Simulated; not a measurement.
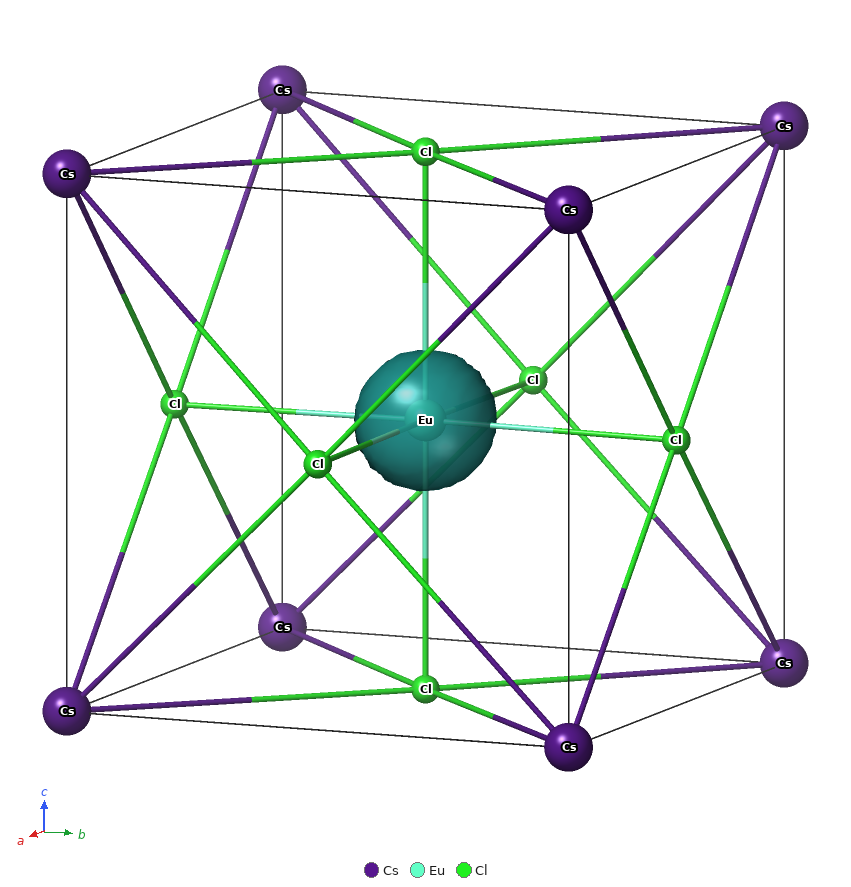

CsEuCl₃. Isosurfaces of the magnetisation density (up minus down) at +0.8 (teal) and −0.8 e/Å³ (pink), seen slightly off an axis. Sticks mark near contacts.

Space group P4mm; no Hubbard U on the f states and no spin–orbit coupling; spin-polarised.

Method: DFT PBEsol, scalar-relativistic, plane waves, PAW.

Core electrons are frozen (PAW), and the valence fields are smoothed inside the atomic spheres.

Where is the spin, and how is it ordered?

Answer. The spin density sits on Eu: +6.8 μB in one cell of 5 atoms: parallel moments, as they must be, since the calculation's own cell holds one magnetic site. The cell of the calculation (5 atoms) carries 7.0 μB of net spin moment. Only one sign reaches the isovalue.

Time and hardware: the PBEsol cell relaxation behind this (5 atoms in its input) took 26 s of wall time on 8 threads of Arm Neoverse V1, with a peak memory of 0.83 GiB. The host was shared, so the time is rough. The program was a development build.
